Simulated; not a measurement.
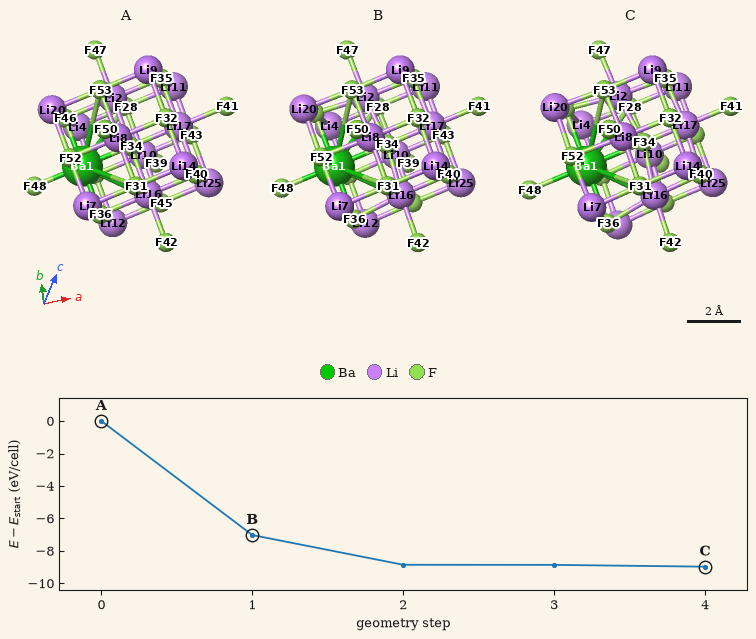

Frames of a relaxation of a defect cell of composition BaLi$_{26}$F$_{27}$, marked on the history of the run. The picture is a ball-and-stick view of the atoms within 4.2 Å of the atom that moves most (axes of the cell of the calculation (origin shifted)), seen from a free direction.

Method: DFT, PBE, plane-wave PAW, default files, scalar-relativistic. (plane-wave cutoff 420 eV; k-point mesh 3 × 3 × 3; occupations fermi dirac; smearing width 0.01 eV; collinear spin; atoms relaxed in a fixed cell; force threshold 0.03 eV/Å; at most 40 steps)

Describe the path.

The largest moves, 0.38 Å, are those of F atoms. By element the largest moves are F 0.38 Å, Li 0.11 Å. Ba stays in place. The cell stays as it was. Some distances before and after: Ba–F 2.014 → 2.394 Å, F–Li 2.014 → 1.735 Å, Ba–Li 2.848 → 2.958 Å, F–Li 2.014 → 1.913 Å. Bond angles that change, for instance: F–Li–F 90.0° → 106.5°, Li–F–Li 180.0° → 163.5°, F–Li–F 90.0° → 79.4°. After 4 geometry steps the energy has fallen by 8.969 eV per cell of the calculation. Largest force component: 8.9 eV/Å at the start, 0.03 eV/Å at the end. The program noted that the starting moments weren't kept. The run may lie on a higher electronic state than the lowest, so the end point isn't shown to be the ground-state structure. From step 0 to 1: F atoms move most (0.20 Å), energy −7.021 eV per cell of the calculation. From step 1 to 4: F atoms move most (0.18 Å), energy −1.948 eV per cell of the calculation.

```tsv
step	E − E(0), meV/atom	largest force component, eV/Å
0	0.00	8.9384
1	-130.01	3.0467
2	-163.94	0.7133
3	-164.04	0.2236
4	-166.09	0.0297
```

Time and hardware: the run behind this (54 atoms in its input) took 6.8 min (wall time) on one thread of Arm Neoverse V2, with a peak memory of 1.5 GiB. Launch command: `dft run input.yaml --threads 1 --pin off --max-ram 3072MiB --backend cpu --events-out ev --progress --plain --runs-dir out`. The host was shared, so the time is rough. The program was a development build.
